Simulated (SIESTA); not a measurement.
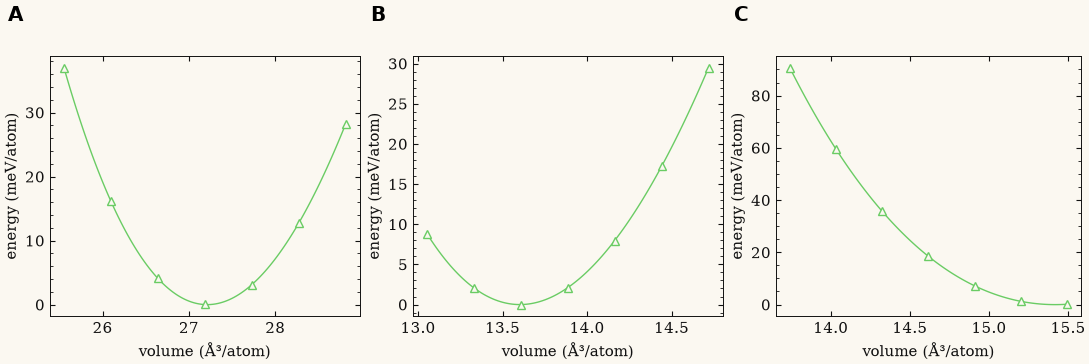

Each panel shows the energy against volume for one of these solids: CaO, Fm-3m (No. 225); Te₂W, P6_3/mmc (No. 194); TeO₂, P4_12_12 (No. 92).

How it was computed, with SIESTA 5.4.2: DFT in numerical atomic orbitals with pseudopotentials, no spin polarisation; energies at scaled volumes of the given cell, shape and fractions fixed, counted from the fit's minimum, third-order Birch-Murnaghan fit. Level: PBEsol.

**Which panel belongs to which solid?**

A is Te₂W (energy from 0.02 meV/atom to 36.99 meV/atom, V0 27.21 Å³/atom, B0 105 GPa); B is CaO (energy from −0.01 meV/atom to 29.47 meV/atom, V0 13.6 Å³/atom, B0 118 GPa); C is TeO₂ (energy from 0.17 meV/atom to 90.66 meV/atom, V0 15.42 Å³/atom, B0 129 GPa).

For CaO, limits of the calculation: mulliken charges of long orbitals.

For Te₂W, limits of the calculation: mulliken charges of long orbitals; short basis over semicore shells; the atomic fractions, and in a volume scan the shape, are frozen while scaling, which makes layered, chain and framework solids too stiff.

For TeO₂, limits of the calculation: mulliken charges of long orbitals; the atomic fractions, and in a volume scan the shape, are frozen while scaling, which makes layered, chain and framework solids too stiff.

Timing: 3 timed runs behind this (PBEsol equation of state; inputs of 2 to 12 atoms) took 6.3 to 14 min of wall time each, on one thread of Arm Neoverse V1 or Intel Xeon 6975P-C (Granite Rapids). The hosts were shared with other jobs.
